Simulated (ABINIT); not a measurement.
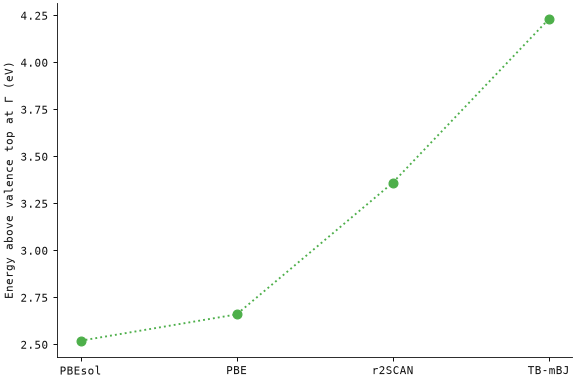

Lowest conduction level at Γ, counted from the valence-band top at Γ, by several methods on one cell of wurtzite MgSe, space group P6_3mc (No. 186), 4 atoms in the cell; a = 4.221 Å, c = 6.817 Å (hexagonal axes). All runs are without spin-orbit coupling and carry no moments.

How do the methods rank at Γ?

From low to high: PBEsol 2.52, PBE 2.66, r2SCAN 3.36, TB-mBJ 4.23 eV.

| method | program | Γ (eV) |
| --- | --- | --- |
| PBEsol | ABINIT | 2.52 |
| PBE | ABINIT | 2.66 |
| r2SCAN | ABINIT | 3.36 |
| TB-mBJ | ABINIT | 4.23 |

Settings. PBEsol: JTH PAW PBE v2.0, 7×7×4 k mesh, 517 eV cutoff, Fermi-Dirac smearing of 0.05 eV (ABINIT). PBE: JTH PAW PBE v2.0, 7×7×4 k mesh, 517 eV cutoff, Fermi-Dirac smearing of 0.05 eV (ABINIT 10.8.3 (patched build)). r2SCAN: JTH PAW PBE v2.0, 7×7×4 k mesh, 626 eV cutoff, Fermi-Dirac smearing of 0.05 eV (ABINIT). TB-mBJ: JTH PAW LDA v2.0, 6×6×3 k mesh, 626 eV cutoff, Fermi-Dirac smearing of 0.05 eV (ABINIT 10.8.3 (patched build)).

These are four of the 5 methods that were run on this cell. Spin-orbit coupling is left out, which matters for Se. The usual form of MgSe is rocksalt. PBEsol, r2SCAN and TB-mBJ: the PAW data sets were made with another functional. LDA, GGA and most meta-GGA functionals understate gaps. TB-mBJ: the constant c of TB-mBJ comes from the pseudo density here, which moves gaps by up to 0.3 eV between sets of potentials.

Wall time of the runs with 4 atoms in the input: PBE single point, 38 s; PBEsol band structure, 2.1 min; r2SCAN band structure, 8.2 min; TB-mBJ band structure, 12 min. They ran on one thread of Arm Neoverse V1 or Arm Neoverse V2. Launch command: `abinit run.abi > log 2>&1`. The times give a sense of scale, and aren't a controlled comparison. The hosts were shared, so the times are rough.
